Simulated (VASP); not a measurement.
# Optical-spectrum calculation, with input and output: NaH (part 3 of 4)

The same run, continued: NaH (Fm-3m, 2 atoms in the cell); Kohn-Sham DFT of a periodic cell, optB88-vdW, spin-orbit coupling, VASP PAW PBE potentials, recommended, no spin polarisation (VASP 6.6.1); cutoff 520 eV, 7×7×7 k-mesh, tetrahedron occupations. The structure derives from an entry of the Crystallography Open Database.

Geometry of the input (Å; fractional positions):
```
0.0000  2.4400  2.4400
2.4400  0.0000  2.4400
2.4400  2.4400  0.0000
Na 0.0000  0.0000  0.0000
H  0.5000  0.5000  0.5000
```

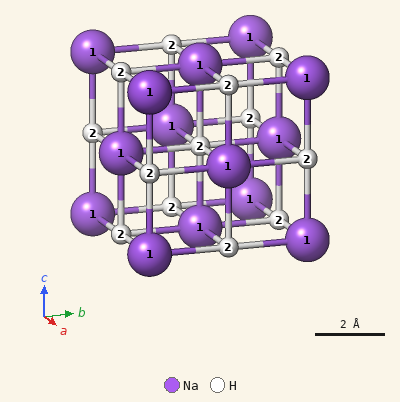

**Figure 1.** The structure (ball-and-stick view of the cell 4 times as large as that of the calculation, set on its symmetry axes, seen slightly off an axis; atoms are numbered from 1 in the order of the input).

Parts of OUTCAR, continued:
```
  frequency dependent IMAGINARY DIELECTRIC FUNCTION (independent particle, no local field effects) current-current
     E(ev)      X         Y         Z        XY        YZ        ZX
  --------------------------------------------------------------------------------------------------------------
     0.00000     5.92100     5.92100     5.92100     0.00000     0.00000    -0.00000
     1.23278     0.32036     0.32036     0.32036     0.00000     0.00000    -0.00000
     2.46556     0.20948     0.20948     0.20948     0.00000     0.00000    -0.00000
     3.69834     0.25582     0.25582     0.25582     0.00000     0.00000    -0.00000
     4.93112     1.57362     1.57362     1.57362    -0.00000    -0.00000    -0.00000
     6.16390     4.47531     4.47531     4.47531    -0.00000     0.00000    -0.00000
     7.39667     2.09287     2.09287     2.09287     0.00000     0.00000     0.00000
     8.62945     0.86414     0.86414     0.86414     0.00000    -0.00000    -0.00000
     9.86223     0.67647     0.67647     0.67647     0.00000    -0.00000     0.00000
    11.09501     0.57225     0.57225     0.57225    -0.00000    -0.00000     0.00000
    12.32779     0.34675     0.34675     0.34675    -0.00000    -0.00000    -0.00000
    13.56057     0.24211     0.24211     0.24211     0.00000    -0.00000    -0.00000
    14.79335     0.20095     0.20095     0.20095    -0.00000    -0.00000    -0.00000
    16.02613     0.08737     0.08737     0.08737    -0.00000    -0.00000    -0.00000
    17.25891     0.12205     0.12205     0.12205    -0.00000    -0.00000     0.00000
    18.49169     0.03317     0.03317     0.03317    -0.00000     0.00000    -0.00000
    19.72447     0.07674     0.07674     0.07674     0.00000     0.00000    -0.00000
    20.95724     0.08783     0.08783     0.08783     0.00000    -0.00000     0.00000
    22.19002     0.04724     0.04724     0.04724    -0.00000     0.00000    -0.00000
    23.42280     0.04678     0.04678     0.04678     0.00000     0.00000    -0.00000
    24.65558     0.03946     0.03946     0.03946     0.00000     0.00000    -0.00000
    25.88836     0.02302     0.02302     0.02302     0.00000    -0.00000     0.00000
    27.12114     0.10492     0.10492     0.10492     0.00000     0.00000     0.00000
    28.35392     0.09896     0.09896     0.09896    -0.00000    -0.00000    -0.00000
    29.58670     0.08595     0.08595     0.08595     0.00000    -0.00000     0.00000
    30.81948     0.06749     0.06749     0.06749    -0.00000    -0.00000     0.00000
    32.05226     0.07014     0.07014     0.07014     0.00000    -0.00000    -0.00000
    33.28503     0.06571     0.06571     0.06571    -0.00000    -0.00000     0.00000
    34.51781     0.07320     0.07320     0.07320    -0.00000    -0.00000     0.00000
    35.75059     0.09881     0.09881     0.09881    -0.00000    -0.00000     0.00000
    36.98337     0.11417     0.11417     0.11417    -0.00000     0.00000     0.00000
    38.21615     0.06745     0.06745     0.06745     0.00000     0.00000    -0.00000
    39.44893     0.09200     0.09200     0.09200     0.00000     0.00000    -0.00000
    40.68171     0.06212     0.06212     0.06212     0.00000    -0.00000     0.00000
    41.91449     0.10404     0.10404     0.10404    -0.00000     0.00000     0.00000
    43.14727     0.14636     0.14636     0.14636    -0.00000    -0.00000    -0.00000
    44.38005     0.10066     0.10066     0.10066    -0.00000    -0.00000    -0.00000
    45.61283     0.14365     0.14365     0.14365     0.00000     0.00000    -0.00000
    46.84560     0.11381     0.11381     0.11381    -0.00000    -0.00000     0.00000
    48.07838     0.10661     0.10661     0.10661    -0.00000    -0.00000     0.00000
    49.31116     0.04642     0.04642     0.04642     0.00000    -0.00000    -0.00000
    50.54394     0.08446     0.08446     0.08446    -0.00000    -0.00000    -0.00000
    51.77672     0.07861     0.07861     0.07861    -0.00000    -0.00000    -0.00000
    53.00950     0.04891     0.04891     0.04891     0.00000    -0.00000     0.00000
    54.24228     0.04799     0.04799     0.04799     0.00000     0.00000    -0.00000
    55.47506     0.06928     0.06928     0.06928     0.00000     0.00000     0.00000
    56.70784     0.09464     0.09464     0.09464    -0.00000     0.00000    -0.00000
    57.94062     0.45775     0.45775     0.45775    -0.00000    -0.00000    -0.00000
    59.17340     0.29462     0.29462     0.29462    -0.00000     0.00000     0.00000
    60.40617     0.12373     0.12373     0.12373    -0.00000     0.00000    -0.00000
    61.63895     0.06822     0.06822     0.06822     0.00000     0.00000    -0.00000
    62.87173     0.06168     0.06168     0.06168    -0.00000    -0.00000     0.00000
    64.10451     0.04688     0.04688     0.04688    -0.00000    -0.00000    -0.00000
    65.33729     0.05740     0.05740     0.05740    -0.00000    -0.00000     0.00000
    66.57007     0.05190     0.05190     0.05190    -0.00000     0.00000    -0.00000
    67.80285     0.07599     0.07599     0.07599    -0.00000    -0.00000    -0.00000
    69.03563     0.07576     0.07576     0.07576     0.00000     0.00000     0.00000
    70.26841     0.04468     0.04468     0.04468    -0.00000     0.00000     0.00000
    71.50119     0.03896     0.03896     0.03896     0.00000     0.00000     0.00000
    72.73397     0.03209     0.03209     0.03209     0.00000     0.00000    -0.00000
    73.96674     0.02882     0.02882     0.02882    -0.00000     0.00000    -0.00000
    75.19952     0.02826     0.02826     0.02826    -0.00000     0.00000     0.00000
    76.43230     0.02015     0.02015     0.02015     0.00000     0.00000     0.00000
    77.66508     0.02108     0.02108     0.02108     0.00000     0.00000     0.00000
    78.89786     0.02265     0.02265     0.02265    -0.00000     0.00000    -0.00000
    80.13064     0.01977     0.01977     0.01977    -0.00000    -0.00000     0.00000
    81.36342     0.01226     0.01226     0.01226    -0.00000    -0.00000    -0.00000
    82.59620     0.02179     0.02179     0.02179     0.00000    -0.00000    -0.00000
    83.82898     0.02150     0.02150     0.02150    -0.00000    -0.00000     0.00000
    85.06176     0.01816     0.01816     0.01816    -0.00000    -0.00000    -0.00000
    86.29454     0.01495     0.01495     0.01495    -0.00000    -0.00000     0.00000
    87.52731     0.01387     0.01387     0.01387     0.00000    -0.00000     0.00000
    88.76009     0.01265     0.01265     0.01265     0.00000     0.00000    -0.00000
    89.99287     0.01817     0.01817     0.01817     0.00000     0.00000    -0.00000
    91.22565     0.01562     0.01562     0.01562     0.00000     0.00000    -0.00000
    92.45843     0.01367     0.01367     0.01367    -0.00000     0.00000     0.00000
    93.69121     0.02138     0.02138     0.02138    -0.00000     0.00000     0.00000
    94.92399     0.01957     0.01957     0.01957     0.00000     0.00000    -0.00000
    96.15677     0.01368     0.01368     0.01368    -0.00000    -0.00000    -0.00000
    97.38955     0.01113     0.01113     0.01113    -0.00000     0.00000    -0.00000
    98.62233     0.00858     0.00858     0.00858    -0.00000     0.00000     0.00000
    99.85510     0.00421     0.00421     0.00421    -0.00000    -0.00000     0.00000
   101.08788     0.00071     0.00071     0.00071    -0.00000    -0.00000     0.00000
   102.32066     0.00026     0.00026     0.00026     0.00000     0.00000     0.00000
   103.55344     0.00011     0.00011     0.00011    -0.00000     0.00000     0.00000
   104.78622     0.00008     0.00008     0.00008    -0.00000     0.00000    -0.00000
   106.01900     0.00006     0.00006     0.00006    -0.00000     0.00000    -0.00000
   107.25178     0.00005     0.00005     0.00005    -0.00000     0.00000    -0.00000
   108.48456     0.00004     0.00004     0.00004    -0.00000     0.00000    -0.00000
   109.71734     0.00004     0.00004     0.00004    -0.00000     0.00000    -0.00000
   110.95012     0.00003     0.00003     0.00003    -0.00000     0.00000    -0.00000
   112.18290     0.00003     0.00003     0.00003    -0.00000     0.00000    -0.00000
   113.41567     0.00002     0.00002     0.00002    -0.00000     0.00000    -0.00000
   114.64845     0.00002     0.00002     0.00002    -0.00000     0.00000    -0.00000
   115.88123     0.00002     0.00002     0.00002    -0.00000     0.00000    -0.00000
   117.11401     0.00002     0.00002     0.00002    -0.00000     0.00000    -0.00000
   118.34679     0.00002     0.00002     0.00002    -0.00000     0.00000    -0.00000
   119.57957     0.00001     0.00001     0.00001    -0.00000     0.00000    -0.00000
   120.81235     0.00001     0.00001     0.00001    -0.00000     0.00000    -0.00000
   122.04513     0.00001     0.00001     0.00001    -0.00000     0.00000    -0.00000

  frequency dependent      REAL DIELECTRIC FUNCTION (independent particle, no local field effects) current-current
     E(ev)        X           Y           Z          XY          YZ          ZX
  --------------------------------------------------------------------------------------------------------------
     0.00000     2.82280     2.82280     2.82280     0.00000     0.00000    -0.00000
     1.23278     2.89579     2.89579     2.89579     0.00000     0.00000    -0.00000
     2.46556     3.16289     3.16289     3.16289     0.00000     0.00000    -0.00000
     3.69834     3.88474     3.88474     3.88474     0.00000     0.00000    -0.00000
     4.93112     7.57775     7.57775     7.57775     0.00000     0.00000    -0.00000
     6.16390    -2.80621    -2.80621    -2.80621    -0.00000    -0.00000     0.00000
     7.39667    -0.77596    -0.77596    -0.77596     0.00000    -0.00000     0.00000
     8.62945    -0.26463    -0.26463    -0.26463    -0.00000    -0.00000     0.00000
     9.86223     0.12470     0.12470     0.12470    -0.00000    -0.00000     0.00000
    11.09501     0.25038     0.25038     0.25038    -0.00000    -0.00000     0.00000
    12.32779     0.37159     0.37159     0.37159     0.00000     0.00000     0.00000
    13.56057     0.50067     0.50067     0.50067     0.00000    -0.00000     0.00000
    14.79335     0.57894     0.57894     0.57894    -0.00000    -0.00000     0.00000
    16.02613     0.66265     0.66265     0.66265    -0.00000    -0.00000     0.00000
    17.25891     0.71407     0.71407     0.71407    -0.00000    -0.00000     0.00000
    18.49169     0.81357     0.81357     0.81357    -0.00000    -0.00000     0.00000
    19.72447     0.86220     0.86220     0.86220    -0.00000    -0.00000     0.00000
    20.95724     0.88175     0.88175     0.88175    -0.00000    -0.00000     0.00000
    22.19002     0.88277     0.88277     0.88277    -0.00000    -0.00000     0.00000
    23.42280     0.91864     0.91864     0.91864    -0.00000    -0.00000    -0.00000
    24.65558     0.93553     0.93553     0.93553    -0.00000    -0.00000     0.00000
    25.88836     0.99567     0.99567     0.99567    -0.00000    -0.00000     0.00000
    27.12114     1.03448     1.03448     1.03448    -0.00000    -0.00000     0.00000
    28.35392     0.91721     0.91721     0.91721     0.00000    -0.00000     0.00000
    29.58670     0.95955     0.95955     0.95955    -0.00000    -0.00000     0.00000
    30.81948     0.97974     0.97974     0.97974    -0.00000     0.00000     0.00000
    32.05226     0.98733     0.98733     0.98733    -0.00000    -0.00000     0.00000
    33.28503     0.99968     0.99968     0.99968    -0.00000    -0.00000     0.00000
    34.51781     1.02075     1.02075     1.02075    -0.00000    -0.00000     0.00000
    35.75059     1.03851     1.03851     1.03851    -0.00000    -0.00000     0.00000
    36.98337     0.98596     0.98596     0.98596    -0.00000     0.00000     0.00000
    38.21615     1.03214     1.03214     1.03214    -0.00000    -0.00000     0.00000
    39.44893     0.98428     0.98428     0.98428    -0.00000    -0.00000     0.00000
    40.68171     1.01237     1.01237     1.01237    -0.00000    -0.00000     0.00000
    41.91449     1.04084     1.04084     1.04084    -0.00000    -0.00000     0.00000
    43.14727     1.00026     1.00026     1.00026    -0.00000    -0.00000     0.00000
    44.38005     1.01224     1.01224     1.01224    -0.00000     0.00000    -0.00000
    45.61283     1.03973     1.03973     1.03973    -0.00000    -0.00000     0.00000
    46.84560     0.95205     0.95205     0.95205    -0.00000    -0.00000     0.00000
    48.07838     0.97332     0.97332     0.97332    -0.00000     0.00000     0.00000
    49.31116     0.97259     0.97259     0.97259    -0.00000    -0.00000     0.00000
    50.54394     1.02597     1.02597     1.02597    -0.00000    -0.00000    -0.00000
    51.77672     1.01780     1.01780     1.01780    -0.00000     0.00000     0.00000
    53.00950     1.02614     1.02614     1.02614     0.00000    -0.00000     0.00000
    54.24228     1.07344     1.07344     1.07344    -0.00000     0.00000     0.00000
    55.47506     1.12711     1.12711     1.12711    -0.00000    -0.00000     0.00000
    56.70784     1.23019     1.23019     1.23019    -0.00000    -0.00000     0.00000
    57.94062     1.45854     1.45854     1.45854    -0.00000    -0.00000     0.00000
    59.17340     0.46044     0.46044     0.46044     0.00000    -0.00000    -0.00000
    60.40617     0.73080     0.73080     0.73080     0.00000    -0.00000    -0.00000
    61.63895     0.80272     0.80272     0.80272     0.00000    -0.00000    -0.00000
    62.87173     0.84741     0.84741     0.84741     0.00000    -0.00000     0.00000
    64.10451     0.87439     0.87439     0.87439     0.00000     0.00000     0.00000
    65.33729     0.88696     0.88696     0.88696    -0.00000    -0.00000     0.00000
    66.57007     0.91784     0.91784     0.91784    -0.00000    -0.00000     0.00000
    67.80285     0.91129     0.91129     0.91129     0.00000     0.00000    -0.00000
    69.03563     0.89912     0.89912     0.89912     0.00000    -0.00000     0.00000
    70.26841     0.90553     0.90553     0.90553    -0.00000     0.00000     0.00000
    71.50119     0.90233     0.90233     0.90233     0.00000    -0.00000     0.00000
    72.73397     0.91329     0.91329     0.91329     0.00000    -0.00000    -0.00000
    73.96674     0.92098     0.92098     0.92098    -0.00000    -0.00000     0.00000
    75.19952     0.91862     0.91862     0.91862     0.00000    -0.00000     0.00000
    76.43230     0.93336     0.93336     0.93336    -0.00000    -0.00000     0.00000
    77.66508     0.93217     0.93217     0.93217     0.00000     0.00000     0.00000
    78.89786     0.93099     0.93099     0.93099    -0.00000    -0.00000     0.00000
    80.13064     0.93666     0.93666     0.93666    -0.00000    -0.00000     0.00000
    81.36342     0.94611     0.94611     0.94611    -0.00000    -0.00000     0.00000
    82.59620     0.94509     0.94509     0.94509     0.00000    -0.00000     0.00000
    83.82898     0.94020     0.94020     0.94020    -0.00000    -0.00000     0.00000
    85.06176     0.94058     0.94058     0.94058     0.00000    -0.00000     0.00000
    86.29454     0.94714     0.94714     0.94714    -0.00000    -0.00000     0.00000
    87.52731     0.94732     0.94732     0.94732     0.00000     0.00000     0.00000
    88.76009     0.95397     0.95397     0.95397    -0.00000    -0.00000     0.00000
    89.99287     0.95507     0.95507     0.95507    -0.00000    -0.00000     0.00000
    91.22565     0.95498     0.95498     0.95498    -0.00000    -0.00000     0.00000
    92.45843     0.95599     0.95599     0.95599     0.00000    -0.00000     0.00000
    93.69121     0.95640     0.95640     0.95640    -0.00000    -0.00000    -0.00000
    94.92399     0.94912     0.94912     0.94912     0.00000    -0.00000     0.00000
    96.15677     0.95144     0.95144     0.95144    -0.00000    -0.00000     0.00000
    97.38955     0.95104     0.95104     0.95104     0.00000    -0.00000     0.00000
    98.62233     0.95003     0.95003     0.95003    -0.00000    -0.00000     0.00000
    99.85510     0.94996     0.94996     0.94996    -0.00000    -0.00000     0.00000
   101.08788     0.95506     0.95506     0.95506    -0.00000    -0.00000     0.00000
   102.32066     0.95851     0.95851     0.95851    -0.00000    -0.00000     0.00000
   103.55344     0.96113     0.96113     0.96113    -0.00000    -0.00000     0.00000
   104.78622     0.96314     0.96314     0.96314    -0.00000    -0.00000     0.00000
   106.01900     0.96484     0.96484     0.96484    -0.00000    -0.00000     0.00000
   107.25178     0.96632     0.96632     0.96632    -0.00000    -0.00000     0.00000
   108.48456     0.96765     0.96765     0.96765    -0.00000    -0.00000     0.00000
   109.71734     0.96885     0.96885     0.96885    -0.00000    -0.00000     0.00000
   110.95012     0.96996     0.96996     0.96996    -0.00000    -0.00000     0.00000
   112.18290     0.97098     0.97098     0.97098    -0.00000    -0.00000     0.00000
   113.41567     0.97193     0.97193     0.97193    -0.00000    -0.00000     0.00000
   114.64845     0.97281     0.97281     0.97281    -0.00000    -0.00000     0.00000
   115.88123     0.97365     0.97365     0.97365    -0.00000    -0.00000     0.00000
   117.11401     0.97443     0.97443     0.97443    -0.00000    -0.00000     0.00000
   118.34679     0.97517     0.97517     0.97517    -0.00000    -0.00000     0.00000
   119.57957     0.97587     0.97587     0.97587    -0.00000    -0.00000     0.00000
   120.81235     0.97653     0.97653     0.97653    -0.00000    -0.00000     0.00000
   122.04513     0.97717     0.97717     0.97717    -0.00000    -0.00000     0.00000

 Spin-Orbit-Coupling matrix elements

 Ion:    1  E_soc:     -0.0007276
 l=   1
     0.0000000    -0.0001213    -0.0001213
    -0.0001213     0.0000000    -0.0001213
    -0.0001213    -0.0001213     0.0000000
 l=   2
     0.0000000     0.0000000     0.0000000     0.0000000     0.0000000
     0.0000000     0.0000000     0.0000000     0.0000000     0.0000000
     0.0000000     0.0000000     0.0000000     0.0000000     0.0000000
     0.0000000     0.0000000     0.0000000     0.0000000     0.0000000
     0.0000000     0.0000000     0.0000000     0.0000000     0.0000000
 l=   3
     0.0000000     0.0000000     0.0000000     0.0000000     0.0000000     0.0000000     0.0000000
     0.0000000     0.0000000     0.0000000     0.0000000     0.0000000     0.0000000     0.0000000
     0.0000000     0.0000000     0.0000000     0.0000000     0.0000000     0.0000000     0.0000000
     0.0000000     0.0000000     0.0000000     0.0000000     0.0000000     0.0000000     0.0000000
     0.0000000     0.0000000     0.0000000     0.0000000     0.0000000     0.0000000     0.0000000
     0.0000000     0.0000000     0.0000000     0.0000000     0.0000000     0.0000000     0.0000000
     0.0000000     0.0000000     0.0000000     0.0000000     0.0000000     0.0000000     0.0000000

 Ion:    2  E_soc:      0.0000000
 l=   1
     0.0000000     0.0000000     0.0000000
     0.0000000     0.0000000     0.0000000
     0.0000000     0.0000000     0.0000000
 l=   2
     0.0000000     0.0000000     0.0000000     0.0000000     0.0000000
     0.0000000     0.0000000     0.0000000     0.0000000     0.0000000
     0.0000000     0.0000000     0.0000000     0.0000000     0.0000000
     0.0000000     0.0000000     0.0000000     0.0000000     0.0000000
     0.0000000     0.0000000     0.0000000     0.0000000     0.0000000
 l=   3
     0.0000000     0.0000000     0.0000000     0.0000000     0.0000000     0.0000000     0.0000000
     0.0000000     0.0000000     0.0000000     0.0000000     0.0000000     0.0000000     0.0000000
     0.0000000     0.0000000     0.0000000     0.0000000     0.0000000     0.0000000     0.0000000
     0.0000000     0.0000000     0.0000000     0.0000000     0.0000000     0.0000000     0.0000000
     0.0000000     0.0000000     0.0000000     0.0000000     0.0000000     0.0000000     0.0000000
     0.0000000     0.0000000     0.0000000     0.0000000     0.0000000     0.0000000     0.0000000
     0.0000000     0.0000000     0.0000000     0.0000000     0.0000000     0.0000000     0.0000000

 total charge

# of ion       s       p       d       tot
------------------------------------------
    1        0.057   5.985   0.000   6.043
    2        0.523   0.000   0.000   0.523
--------------------------------------------------
tot          0.580   5.986   0.000   6.566

 magnetization (x)

# of ion       s       p       d       tot
------------------------------------------
    1       -0.000  -0.000   0.000  -0.000
    2        0.000   0.000   0.000   0.000
--------------------------------------------------
tot         -0.000  -0.000   0.000  -0.000

 magnetization (y)

# of ion       s       p       d       tot
------------------------------------------
    1        0.000  -0.000   0.000  -0.000
    2       -0.000   0.000   0.000  -0.000
--------------------------------------------------
tot          0.000  -0.000   0.000  -0.000

 magnetization (z)

# of ion       s       p       d       tot
------------------------------------------
    1        0.000  -0.000   0.000  -0.000
    2       -0.000   0.000   0.000  -0.000
--------------------------------------------------
tot         -0.000  -0.000   0.000  -0.000
```

Time and hardware: the VASP run behind this (2 atoms in its input) took 2.2 min of wall time on one MPI rank of AMD EPYC 9R14 (Zen 4). The command was `mpirun -np 1 vasp_ncl > vasp.out`. The host was shared, so the time is rough.
